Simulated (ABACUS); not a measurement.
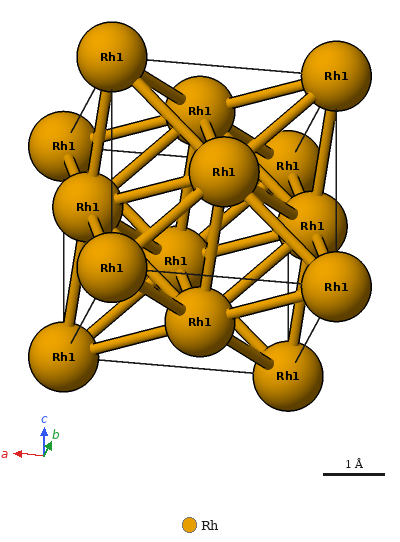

The input geometry (ball-and-stick view of the cell 4 times as large as that of the calculation, set on its symmetry axes, seen at an oblique angle; atoms are numbered from 1 in the order of the input).

**Rh: geometry relaxation (part 1 of 2)**

- system: Rh (Fm-3m, 1 atom in the cell)
- method: Kohn-Sham DFT of a periodic cell, PBEsol, SG15 ONCV 1.2 PBE, no spin polarisation (ABACUS 3.10.1)

The structure derives from an entry of the Crystallography Open Database.

Input file:
```
INPUT_PARAMETERS
suffix              Rh
calculation         cell-relax
basis_type          lcao
pseudo_dir          ./
orbital_dir         ./
symmetry            1
dft_functional      pbesol
ecutwfc             100
pseudo_rcut         10
nspin               1
nbands              13
ks_solver           genelpa
smearing_method     fd
smearing_sigma      0.00367493
scf_thr             1e-07
scf_nmax            100
mixing_type         broyden
mixing_beta         0.7
cal_force           1
cal_stress          1
out_mul             1
relax_nmax          60
force_thr_ev        0.01
relax_method        cg
out_stru            1
stress_thr          1
```

File STRU:
```
ATOMIC_SPECIES
Rh 102.9055 Rh_ONCV_PBE-1.2.upf

NUMERICAL_ORBITAL
Rh_confined-atom_7au_3s2p2d1f.orb

LATTICE_CONSTANT
1.8897261246

LATTICE_VECTORS
0.0000000000 1.8978500000 1.8978500000
1.8978500000 0.0000000000 1.8978500000
1.8978500000 1.8978500000 0.0000000000

ATOMIC_POSITIONS
Direct

Rh
0.0
1
0.0000000000 0.0000000000 0.0000000000 1 1 1
```

File KPT:
```
K_POINTS
0
Gamma
11 11 11 0 0 0
```

Run on 4 threads of AMD EPYC (Zen 5), 16 GiB of memory available, shared host.

Launched with:
```bash
OMP_NUM_THREADS=1 mpirun -np 4 abacus > log
```

The program's output:
```
ABACUS v3.10.1

               Atomic-orbital Based Ab-initio Computation at UStc

 ------------------------------------------------------------------------------------

 READING GENERAL INFORMATION
                           global_out_dir = OUT.Rh/
                           global_in_card = INPUT
                               pseudo_dir = ./
                              orbital_dir = ./
                                    DSIZE = 4
                                    GSIZE = 1

 READING UNITCELL INFORMATION
                                    ntype = 1
                  lattice constant (Bohr) = 1.88973
              lattice constant (Angstrom) = 1

 READING ATOM TYPE 1
                               atom label = Rh
                      L=0, number of zeta = 3
                      L=1, number of zeta = 2
                      L=2, number of zeta = 2
                      L=3, number of zeta = 1
             number of atom for this type = 1

                        TOTAL ATOM NUMBER = 1
DIRECT COORDINATES
    atom                   x                   y                   z     mag                  vx                  vy                  vz
taud_Rh1            0.0000000000        0.0000000000        0.0000000000  0.0000        0.0000000000        0.0000000000        0.0000000000

                          Volume (Bohr^3) = 92.2597
                             Volume (A^3) = 13.6715

 Lattice vectors: (Cartesian coordinate: in unit of a_0)
                   +0            +1.89785            +1.89785
             +1.89785                  +0            +1.89785
             +1.89785            +1.89785                  +0
 Reciprocal vectors: (Cartesian coordinate: in unit of 2 pi/a_0)
            -0.263456           +0.263456           +0.263456
            +0.263456           -0.263456           +0.263456
            +0.263456           +0.263456           -0.263456
 The esolver type has been set to : ksdft_lcao

                PAO radial cut off (Bohr) = 10

 Read in pseudopotential file is Rh_ONCV_PBE-1.2.upf
                     pseudopotential type = NC
          exchange-correlation functional = PBE
                 nonlocal core correction = 0
                        valence electrons = 17
                                     lmax = 2
                           number of zeta = 0
                     number of projectors = 6
                           L of projector = 0
                           L of projector = 0
                           L of projector = 1
                           L of projector = 1
                           L of projector = 2
                           L of projector = 2
 XC functional updated to : pbesol
          exchange-correlation functional = PBESOL
     initial pseudo atomic orbital number = 0

 SETUP THE ELECTRONS NUMBER
            electron number of element Rh = 17
      total electron number of element Rh = 17
            AUTOSET number of electrons:  = 17
                           occupied bands = 9
                                   NLOCAL = 26
                                   NBANDS = 13
                                   NBANDS = 13
                                   NLOCAL = 26

%%%%%%%%%%%%%%%%%%%%%%%%%%%%%%%%%%%%%%%%%%%%%%%%%%%%%%%%%%%%%%%%%%%%%%%%%%%%%%%%%%%%%%%%%%%%%%%%%%%%%%%%%%
 Warning: the number of valence electrons in pseudopotential > 9 for Rh: [Kr] 4d8 5s1
 Pseudopotentials with additional electrons can yield (more) accurate outcomes, but may be less efficient.
 If you're confident that your chosen pseudopotential is appropriate, you can safely ignore this warning.
%%%%%%%%%%%%%%%%%%%%%%%%%%%%%%%%%%%%%%%%%%%%%%%%%%%%%%%%%%%%%%%%%%%%%%%%%%%%%%%%%%%%%%%%%%%%%%%%%%%%%%%%%%

 SETUP THE PLANE WAVE BASIS
 energy cutoff for charge/potential (unit:Ry) = 400
            fft grid for charge/potential = [ 36, 36, 36 ]
                        fft grid division = [ 3, 3, 3 ]
        big fft grid for charge/potential = [ 12, 12, 12 ]
                                     nbxx = 432
                                     nrxx = 11664

 SETUP PLANE WAVES FOR CHARGE/POTENTIAL
                    number of plane waves = 12387
                         number of sticks = 703

 PARALLEL PW FOR CHARGE/POTENTIAL
     PROC   COLUMNS(POT)             PW
        1            176           3097
        2            176           3098
        3            176           3097
        4            175           3095
 --------------- sum -------------------
        4            703          12387
                            number of |g| = 172
                                  max |g| = 36.0927
                                  min |g| = 0.208227

----------- Double Check Mixing Parameters Begin ------------
mixing_type: broyden
mixing_beta: 0.7
mixing_gg0: 1
mixing_gg0_min: 0.1
mixing_ndim: 8
----------- Double Check Mixing Parameters End ------------

 LATTICE VECTORS: (CARTESIAN COORDINATE: IN UNIT OF A0)
                   +0            +1.89785            +1.89785
             +1.89785                  +0            +1.89785
             +1.89785            +1.89785                  +0
                       right hand lattice = 1
                                   NORM_A = 2.68397
                                   NORM_B = 2.68397
                                   NORM_C = 2.68397
                           ALPHA (DEGREE) = 60
                           BETA  (DEGREE) = 60
                           GAMMA (DEGREE) = 60

 The lattice vectors have been changed (STRU_SIMPLE.cif)

(for optimal symmetric configuration:)
                             BRAVAIS TYPE = 3
                     BRAVAIS LATTICE NAME = 03. Cubic F (face-centered)
                                    ibrav = 3
                                    IBRAV = 3
                                  BRAVAIS = FACE CENTERED CUBIC
                       LATTICE CONSTANT A = 3.7957
Original cell was already a primitive cell.
                        ROTATION MATRICES = 48
              PURE POINT GROUP OPERATIONS = 48
                   SPACE GROUP OPERATIONS = 48
                              POINT GROUP = O_h
               POINT GROUP IN SPACE GROUP = O_h

 SETUP K-POINTS
                                    nspin = 1
                   Input type of k points = Monkhorst-Pack(Gamma)
                                   nkstot = 1331
                       right hand lattice = 1
(for reciprocal lattice: )
                             BRAVAIS TYPE = 2
                     BRAVAIS LATTICE NAME = 02. Cubic I (body-centered)
                                    ibrav = 2
                       right hand lattice = 1
(for k-lattice: )
                             BRAVAIS TYPE = 2
                     BRAVAIS LATTICE NAME = 02. Cubic I (body-centered)
                                    ibrav = 2
                       right hand lattice = 1
                        ROTATION MATRICES = 48
                               nkstot_ibz = 56
K-POINTS REDUCTION ACCORDING TO SYMMETRY
     IBZ    DIRECT_X    DIRECT_Y    DIRECT_Z  WEIGHT  ibz2bz
       1  0.00000000  0.00000000  0.00000000  0.0008       0
       2  0.09090909  0.09090909  0.09090909  0.0060       1
       3  0.18181818  0.18181818  0.18181818  0.0060       2
       4  0.27272727  0.27272727  0.27272727  0.0060       3
       5  0.36363636  0.36363636  0.36363636  0.0060       4
       6  0.45454545  0.45454545  0.45454545  0.0060       5
       7  0.09090909  0.09090909  0.00000000  0.0045      12
       8  0.18181818  0.18181818  0.09090909  0.0180      13
       9  0.27272727  0.27272727  0.18181818  0.0180      14
      10  0.36363636  0.36363636  0.27272727  0.0180      15
      11  0.45454545  0.45454545  0.36363636  0.0180      16
      12 -0.45454545  0.45454545  0.45454545  0.0180      17
      13  0.45454545  0.36363636  0.36363636  0.0180      18
      14  0.36363636  0.27272727  0.27272727  0.0180      19
      15  0.27272727  0.18181818  0.18181818  0.0180      20
      16  0.18181818  0.09090909  0.09090909  0.0090      21
      17  0.18181818  0.18181818  0.00000000  0.0045      24
      18  0.27272727  0.27272727  0.09090909  0.0180      25
      19  0.36363636  0.36363636  0.18181818  0.0180      26
      20  0.45454545  0.45454545  0.27272727  0.0180      27
      21 -0.36363636  0.45454545  0.45454545  0.0180      28
      22 -0.45454545  0.36363636  0.36363636  0.0180      29
      23  0.45454545  0.27272727  0.27272727  0.0180      30
      24  0.36363636  0.18181818  0.18181818  0.0090      31
      25  0.27272727  0.27272727  0.00000000  0.0045      36
      26  0.36363636  0.36363636  0.09090909  0.0180      37
      27  0.45454545  0.45454545  0.18181818  0.0180      38
      28 -0.27272727  0.45454545  0.45454545  0.0180      39
      29 -0.36363636  0.36363636  0.36363636  0.0180      40
      30 -0.45454545  0.27272727  0.27272727  0.0090      41
[... 26 further k points ...]

                               nkstot now = 56
[... K-POINTS DIRECT COORDINATES: 56 rows ...]

           k-point number in this process = 56
       minimum distributed K point number = 56
[... stars of the k points ...]

[... K-POINTS CARTESIAN COORDINATES: 56 rows ...]

[... K-POINTS DIRECT COORDINATES: 56 rows ...]

 SETUP PLANE WAVES FOR WAVE FUNCTIONS
     energy cutoff for wavefunc (unit:Ry) = 100
              fft grid for wave functions = [ 36, 36, 36 ]
                    number of plane waves = 2229
                         number of sticks = 223

 PARALLEL PW FOR WAVE FUNCTIONS
     PROC   COLUMNS(POT)             PW
        1             55            557
        2             56            556
        3             56            558
        4             56            558
 --------------- sum -------------------
        4            223           2229

 SET NONLOCAL PSEUDOPOTENTIAL PROJECTORS
 max number of nonlocal projetors among all species is 6

 -------------------------------------------
 STEP OF RELAXATION : 1
 -------------------------------------------

 SETUP SEARCHING RADIUS FOR PROGRAM TO SEARCH ADJACENT ATOMS
                  longest orb rcut (Bohr) = 7
   longest nonlocal projector rcut (Bohr) = 2.64
                     search radius (Bohr) = 19.3
              searching radius is (Bohr)) = 19.3
         searching radius unit is (Bohr)) = 1.89
                         PeriodicBoundary = 1
                        Radius(unit:lat0) = 10.2
                                   glayer = [ 6, 6, 6 ]
                             glayer_minus = [ 5, 5, 5 ]

Find the coordinate range of the input atom(unit:lat0).
                                  min_tau = [ -19, -19, -19 ]
                                  max_tau = [ 19, 19, 19 ]
                                BoxNumber = [ 11, 11, 11 ]

 SETUP EXTENDED REAL SPACE GRID FOR GRID INTEGRATION
                          real space grid = [ 36, 36, 36 ]
                 big cell numbers in grid = [ 12, 12, 12 ]
             meshcell numbers in big cell = [ 3, 3, 3 ]
                        extended fft grid = [ 21, 21, 21 ]
                dimension of extened grid = [ 55, 55, 55 ]
                            UnitCellTotal = 125
              Atom number in sub-FFT-grid = 1
    Local orbitals number in sub-FFT-grid = 26
                                ParaV.nnr = 42081
                                 init_chg = atomic

 LCAO ALGORITHM --------------- ION=   1  ELEC=   1--------------------------------

 Density error is 0.027514250906
----------------------------------------------------------
     Energy           Rydberg                 eV
----------------------------------------------------------
 E_KohnSham     -216.9175380070      -2951.3145130264
 E_Harris       -218.3001162931      -2970.1254556481
 E_Fermi        1.7489835843         23.7961424544
----------------------------------------------------------

 LCAO ALGORITHM --------------- ION=   1  ELEC=   2--------------------------------

 Density error is 0.0120444335698
----------------------------------------------------------
     Energy           Rydberg                 eV
----------------------------------------------------------
 E_KohnSham     -216.9235939127      -2951.3969078507
 E_Harris       -216.3696675097      -2943.8603524971
 E_Fermi        1.7019069807         23.1556324033
----------------------------------------------------------

 LCAO ALGORITHM --------------- ION=   1  ELEC=   3--------------------------------

 Density error is 0.00170267838646
----------------------------------------------------------
     Energy           Rydberg                 eV
----------------------------------------------------------
 E_KohnSham     -216.9243435369      -2951.4071070119
 E_Harris       -216.9606104719      -2951.9005439758
 E_Fermi        1.7179891971         23.3744421831
----------------------------------------------------------

 LCAO ALGORITHM --------------- ION=   1  ELEC=   4--------------------------------

 Density error is 0.000115338195338
----------------------------------------------------------
     Energy           Rydberg                 eV
----------------------------------------------------------
 E_KohnSham     -216.9243464907      -2951.4071471995
 E_Harris       -216.9271141534      -2951.4448031824
 E_Fermi        1.7174683877         23.3673562083
----------------------------------------------------------

 LCAO ALGORITHM --------------- ION=   1  ELEC=   5--------------------------------

 Density error is 2.18138123872e-05
----------------------------------------------------------
     Energy           Rydberg                 eV
----------------------------------------------------------
 E_KohnSham     -216.9243465139      -2951.4071475151
 E_Harris       -216.9236776382      -2951.3980469953
 E_Fermi        1.7173786138         23.3661347712
----------------------------------------------------------

 LCAO ALGORITHM --------------- ION=   1  ELEC=   6--------------------------------

 Density error is 3.00471564586e-06
----------------------------------------------------------
     Energy           Rydberg                 eV
----------------------------------------------------------
 E_KohnSham     -216.9243465150      -2951.4071475308
 E_Harris       -216.9244505601      -2951.4085631372
 E_Fermi        1.7173986870         23.3664078803
```
